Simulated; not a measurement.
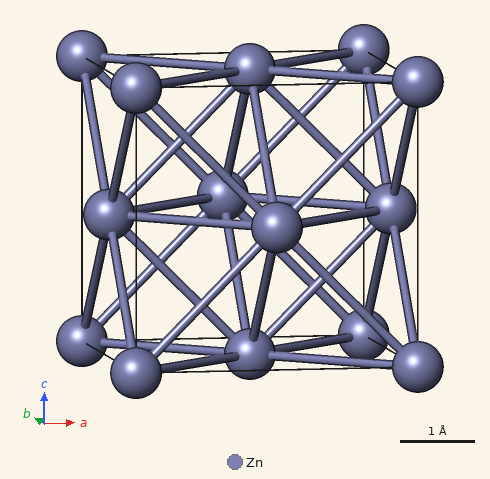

Crystal structure, ball-and-stick style, seen slightly off an axis. The wireframe shows the conventional unit cell.

The cell is given by a = 3.929 Å, b = 3.929 Å, c = 3.929 Å, α = 90.00°, β = 90.00°, γ = 90.00°.

Pairs joined by sticks: Zn–Zn up to 2.98 Å (cut-off distances).

Count the atoms in the cell.

Answer. 4 (zinc), counting shared atoms by their share.

What lattice type does the structure have?

Answer. Face-centred cubic.

Give the space group.

Answer. Fm-3m (No. 225), with Zn on 4a.

What is the name of this structure type?

Answer. Face-centred cubic (Cu type).

How far does the bonding extend?

Answer. The bonds build a three-dimensional framework.

The initial geometry was a structure listed in the Materials Project. Earlier steps of the study may have refined or changed the cell and positions. It was run through an electronic-structure code as a DFT input.

Run time: the PBE single point behind this (2 atoms in its input) took 10 s of wall time on one thread (processor not recorded). The program was a development build.
